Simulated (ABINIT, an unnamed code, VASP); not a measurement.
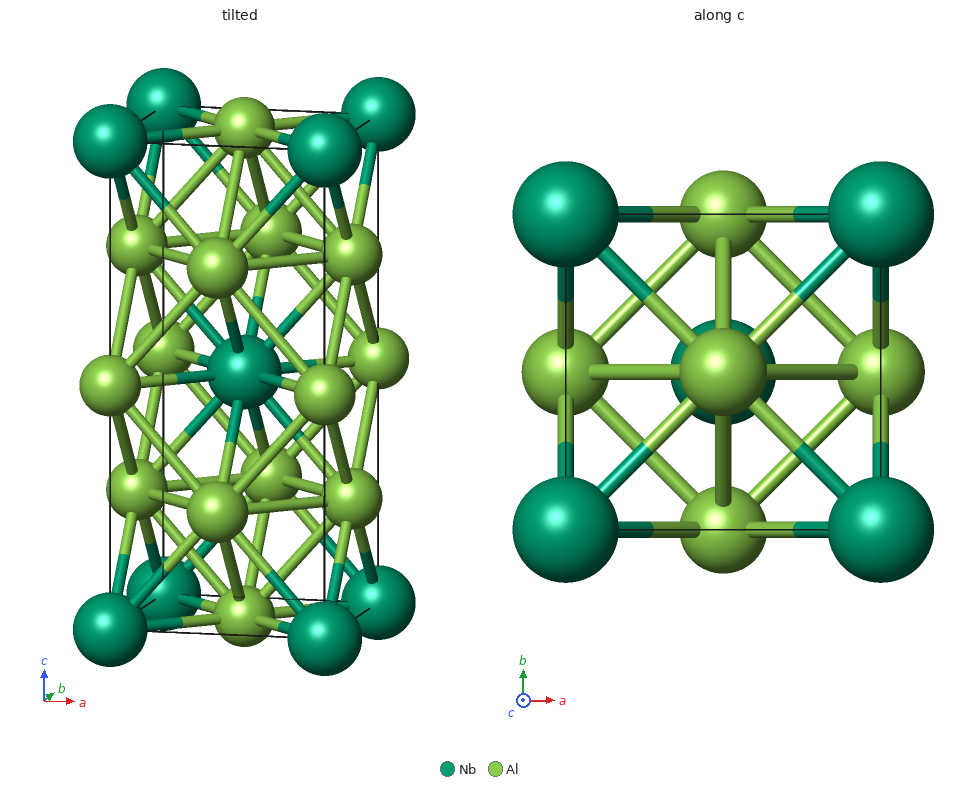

NbAl₃, space group I4/mmm (No. 139), a = 3.834 Å, b = 3.834 Å, c = 8.585 Å, α = 90.00°, β = 90.00°, γ = 90.00° (15.77 Å³/atom). This ball-and-stick model is shown slightly off an axis and along the c axis. One conventional unit cell is framed, with atoms on its boundary repeated. The cell is a structure listed in the Materials Project. It needn't be the stable form of this composition.

The cell was scaled uniformly, at fixed shape and fractional positions, in four programs or potential sets. Alike in all runs: functional PBE; k mesh 10 × 10 × 10 on the run's cell of 4 atoms; occupations fermi-dirac, width 0.05 eV; no spin polarisation; no spin-orbit coupling.

Energies from ABINIT (JTH PAW PBE v2.0):

```tsv
volume (Å³/atom)	E − E(lowest point) (meV/atom)
14.828	39.09
15.143	20.21
15.459	7.79
15.774	1.24
16.089	0.00
16.405	3.55
16.720	11.45
```

Q: Fit a third-order Birch-Murnaghan equation of state to these points.

A: V0 = 16.01 Å³/atom, B0 = 127 GPa and B0′ = 4.1. V0 lies 1.5 % above the volume of the cell as given.

The same fit in all programs:

| program | V0 (Å³/atom) | B0 (GPa) | B0′ |
| --- | --- | --- | --- |
| ABINIT (JTH PAW PBE v2.0) | 16.01 | 127 | 4.1 |
| unnamed code (unnamed-code PAW soft_1) | ? | ? | ? |
| VASP (PBE potentials, release 64 Nb_sv, Al) | 16.00 | 127 | 4.1 |
| unnamed-code LAPW (all-electron) | 16.01 | 126 | 4.1 |

Q: Estimate the row of the unnamed code (unnamed-code PAW soft_1).

A: V0 = 16.01 Å³/atom, B0 = 126 GPa and B0′ = 4.1. The other rows span 16.00 to 16.01 Å³/atom and 126 to 127 GPa.

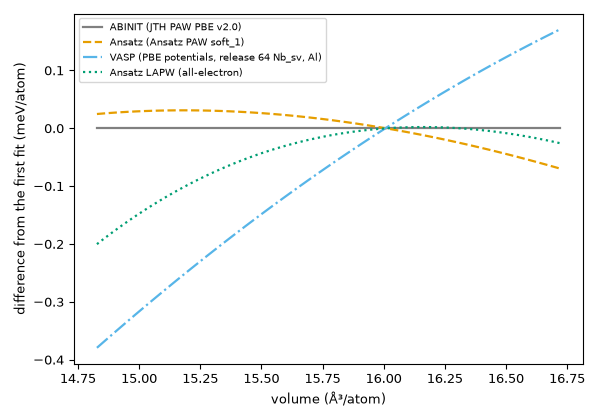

Each fitted curve, counted from its own minimum, less that of ABINIT (JTH PAW PBE v2.0). With one functional throughout, the spread comes from potentials, basis sets and numerical settings; B0′ is uncertain by a few tenths over so narrow a range.

Caveat: the cell was scaled at fixed shape and fractional positions, which overstates the stiffness of a crystal with free parameters, most of all of layers and chains.

Wall-clock times with 4 atoms in the input: PBE equation of state in the unnamed code (2 runs), 28 s to 3.2 min each on 1 to 2 threads. They ran on various Arm Neoverse and Intel Xeon processors. The times give a sense of scale. The hosts were shared with other jobs. The unnamed code was a development build.
